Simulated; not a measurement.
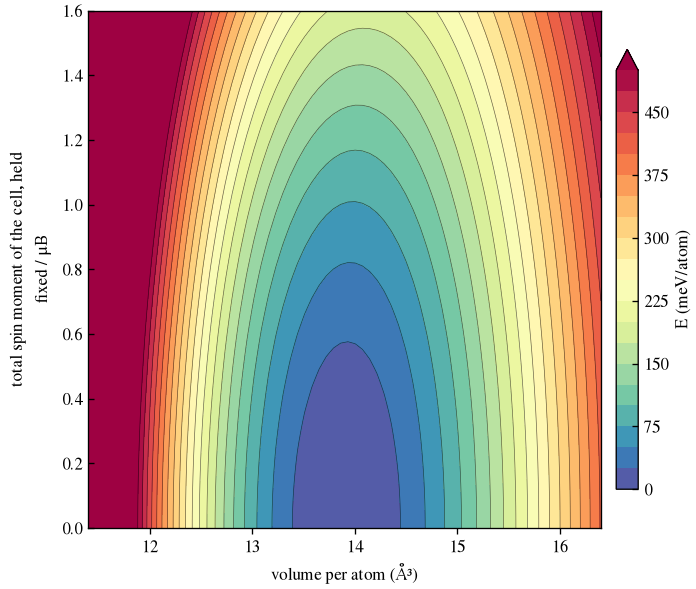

Energy landscape of Ir (P6_3/mmc, No. 194; 2 atoms in the cell). 
- The energy is mapped over volume and a fixed ferromagnetic moment.
- Coordinates scanned: (1) volume per atom; (2) total spin moment of the cell, held fixed.
- Nothing is relaxed (shape and fractional coordinates fixed).
- The scan uses a 7 × 9 grid.
- Points are written as (first, second).
- Energies are in meV/atom, from the lowest grid point.
- The moment is held fixed and parallel; antiferromagnetic orders weren't tried.
- The calculation used DFT LDA, scalar-relativistic, plane waves, PAW. Settings: cutoff 420 eV, k-mesh 21×21×12 in the order of the run's cell vectors, gaussian smearing 0.15 eV.

In the figure: filled contours, one colour for all values above the top of the scale. Between grid points the surface is interpolated. 

Where are the wells?

Answer. The lowest grid point is at (13.90 Å³, 0.0 μB). It lies on the edge of the map, which is a mirror line here (the non-magnetic state). The highest grid point, (11.40 Å³, 1.6 μB), lies 1142 meV/atom above the lowest.

Grid values (meV/atom):

```csv
"second ↓, first →",11.40,12.23,13.07,13.90,14.73,15.57,16.40
1.6,1142,586,295,192,219,339,521
1.4,1069,523,241,145,180,305,492
1.2,1007,470,196,107,146,276,468
1.0,956,426,158,74,119,253,448
0.8,914,390,127,48,96,233,432
0.6,881,362,103,27,79,218,419
0.4,857,341,86,12,66,208,410
0.2,842,328,75,3,58,201,404
0.0,836,324,71,0,55,199,402
```

The whole map (63 points run) took 23 min on 2 threads of Arm Neoverse N1, on a shared host.

PAW datasets: the set soft_1.
